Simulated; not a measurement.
System: zincblende CdSe, space group F-43m (No. 216), 2 atoms in the primitive cell.

```xyz
2
Lattice="0.0000 3.0703 3.0703 3.0703 0.0000 3.0703 3.0703 3.0703 0.0000" Properties=species:S:1:pos:R:3 pbc="T T T"
Cd    0.0000    0.0000    0.0000
Se    1.5351    1.5351    1.5351
```

Method: r2SCAN, all-electron LAPW, collinear spin, ferromagnetic start that ends with little or no moment, no spin-orbit coupling, 8×8×8 k mesh in the self-consistent step.

What will the density of states look like?

There is a gap; over the k points computed it is 1.04 eV. By projected weight, the top eV of the valence band is Se p almost alone. Over the range shown, the centre of the Cd d weight lies 8.2 eV below the Fermi level, and the shell is essentially full.

The density of states comes from the program's own step for it, whose mesh and broadening can differ from those of the self-consistent step. Spin-orbit coupling is left out, which matters for Se. LDA, GGA and most meta-GGA functionals understate gaps. The usual form of CdSe is wurtzite, though both occur.

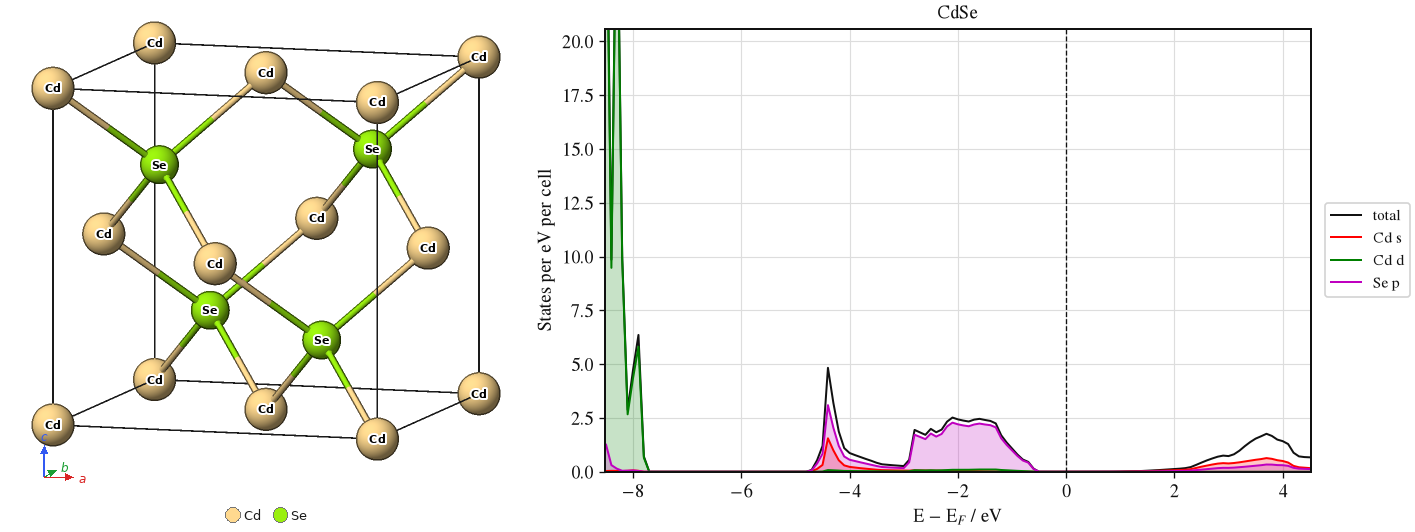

Density of states, beside the structure. Energies are counted from the Fermi level. The partial curves are projected on atomic shells; they sum to less than the total at higher energies, where shells that weren't projected contribute.

Run time: the run behind this (2 atoms in its input) took 1.8 min on one thread of Arm Neoverse V1, with a peak memory of 0.57 GiB. The command was `dft run input.yaml --threads 1 --pin off --max-ram 2560MiB --backend cpu --events-out ev --progress --plain --runs-dir out`. The host was shared with other jobs. The program was a development build.
